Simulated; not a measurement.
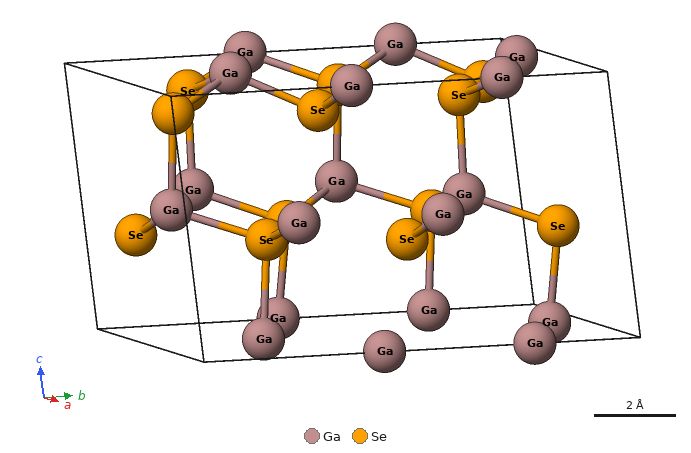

The crystal in a ball-and-stick representation, seen slightly off an axis. The conventional unit cell is outlined; an atom on or near a face, edge or corner is repeated at each equivalent position.

Lattice: a = 6.75 Å, b = 11.80 Å, c = 6.75 Å, α = 90.00°, β = 108.12°, γ = 90.00°.

Counted as bonded: Ga–Se up to 3.12 Å (cut-off distances).

The composition is Ga₂Se₃.

Give the crystal system and centring.

Base-centred monoclinic.

Which of the 230 space groups is it?

Cc (No. 9), with Ga on 4a, Ga on 4a, Se on 4a, Se on 4a and Se on 4a.

Describe the environment of the Ga atoms.

Each Ga has four Se in a distorted tetrahedral arrangement at about 2.4 to 2.5 Å.

In how many dimensions do the bonds extend?

The bonds build a three-dimensional framework.

The cell started as a structure as deposited in the Crystallography Open Database. The cell was then strained or its atoms displaced on purpose. The atoms were relaxed in a fixed cell with DFT, PBE, plane-wave PAW, scalar-relativistic, frozen cores.

Time and hardware: the run behind this (10 atoms in its input) took 84 s (wall time) on 4 threads of Intel Xeon 6975P-C (Granite Rapids), with a peak memory of 2.6 GiB. The host was shared, and the program was a development build.
